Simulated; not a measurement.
Cd₁₅Te₁₆Au (cell with a defect)

Input

```
crystal:
  lattice:
    - [-6.6192623122, -6.6192623122, 6.6192623122]
    - [6.6192623122, -6.6192623122, -6.6192623122]
    - [6.6192623122, 6.6192623122, 6.6192623122]
  atoms:
    - { symbol: Au, position: [0.2615912849, 0.760474543, 0.0110509859], spin: 0.2 }
    - { symbol: Cd, position: [0.0, 0.75, 0.25] }
    - { symbol: Cd, position: [0.5, 0.5, 0.0] }
    - { symbol: Cd, position: [0.25, 0.5, 0.25] }
    - { symbol: Cd, position: [0.0, 0.5, 0.5] }
    - { symbol: Cd, position: [0.75, 0.75, 0.5] }
    - { symbol: Cd, position: [0.5, 0.75, 0.75] }
    - { symbol: Cd, position: [0.0, 0.0, 0.0] }
    - { symbol: Cd, position: [0.75, 0.25, 0.0] }
    - { symbol: Cd, position: [0.5, 0.25, 0.25] }
    - { symbol: Cd, position: [0.25, 0.25, 0.5] }
    - { symbol: Cd, position: [0.0, 0.25, 0.75] }
    - { symbol: Cd, position: [0.75, 0.5, 0.75] }
    - { symbol: Cd, position: [0.75, 0.0, 0.25] }
    - { symbol: Cd, position: [0.5, 0.0, 0.5] }
    - { symbol: Cd, position: [0.25, 0.0, 0.75] }
    - { symbol: Te, position: [0.246887474, 0.7505681362, 0.7463658119], spin: 0.2 }
    - { symbol: Te, position: [-0.01036912, 0.7388784655, -0.0146638258], spin: 0.2 }
    - { symbol: Te, position: [0.5, 0.5, 0.75] }
    - { symbol: Te, position: [0.2541871677, 0.505232056, 0.0032424701], spin: 0.2 }
    - { symbol: Te, position: [0.0, 0.5, 0.25] }
    - { symbol: Te, position: [0.75, 0.75, 0.25] }
    - { symbol: Te, position: [0.5, 0.75, 0.5] }
    - { symbol: Te, position: [0.0, 0.0, 0.75] }
    - { symbol: Te, position: [0.75, 0.25, 0.75] }
    - { symbol: Te, position: [0.5, 0.25, 0.0] }
    - { symbol: Te, position: [0.25, 0.25, 0.25] }
    - { symbol: Te, position: [0.0, 0.25, 0.5] }
    - { symbol: Te, position: [0.75, 0.5, 0.5] }
    - { symbol: Te, position: [0.75, 0.0, 0.0] }
    - { symbol: Te, position: [0.5048507516, 0.0157252069, 0.2651570201], spin: 0.2 }
    - { symbol: Te, position: [0.25, 0.0, 0.5] }
  host:
    lattice:
      - [0.0, 3.3096311561, 3.3096311561]
      - [3.3096311561, 0.0, 3.3096311561]
      - [3.3096311561, 3.3096311561, 0.0]
    atoms:
      - { symbol: Cd, position: [0.0, 0.0, 0.0] }
      - { symbol: Te, position: [0.75, 0.75, 0.75] }
basis:
  ecutwfc: 420
  xc_grid: 2
kpoints:
  mp_grid: { grid: [2, 2, 2], shift: [0.5, 0.5, 0.5] }
hamiltonian:
  xc: pbe
scf:
  occupations: { method: gaussian, width: 0.01 }
output:
  forces: true
  stress: false
  eigenvalues: true
  populations: true
  charged_corrections:
    defect_position: [0.25, 0.75, 0.0]
    epsilon: [[12.6022, 0.0, 0.0], [0.0, 12.6022, 0.0], [0.0, 0.0, 12.6022]]
  write_density: true
  write_potential: true
  elf: true
  volumetric_format: npy
magnetization:
  spin_polarized: true
relax:
  adjacent_minimum: "off"
  f_tol: 0.025
  max_steps: 45
```

Command:

```sh
dft run input.yaml --threads 4 --pin off --max-ram 8192MiB --backend cpu --events-out ev --progress --plain --runs-dir out
```

The fields are those of the relaxed geometry.

Spin-polarised.

Computed with DFT PBE, scalar-relativistic, plane waves, PAW.

**Predict the valence pseudo-density and electron localisation function between the atoms.**

Te–Au (2.77 Å): ρ is about 0.4 e/Å³ halfway; the ELF is about 0.40 at the midpoint and 0.25 at its lowest between the atoms: no localised pair shows between them.
Cd–Te (2.87 Å): ρ at the midpoint is about 0.32 e/Å³; the ELF is about 0.50 at the midpoint and 0.15 at its lowest between the atoms.

**Does the calculation make it a metal, or give it a gap?**

It has no gap at the Fermi level in this calculation.

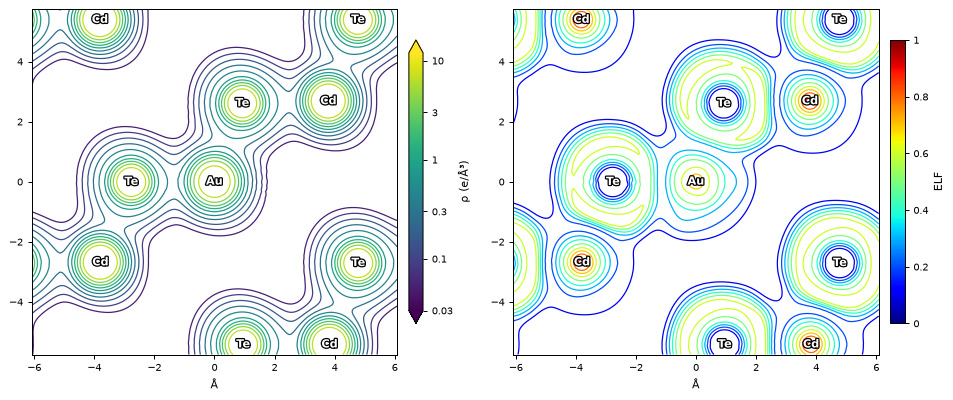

Computed valence pseudo-density and electron localisation function on the (101̄) plane of the calculation cell, in this order. 

The PBE relaxation behind this (32 atoms in its input) needed 17 min on 4 threads of Intel Xeon at 2.7 GHz, with a peak memory of 7.2 GiB. The machine was shared, so the time is rough. The program was a development build.
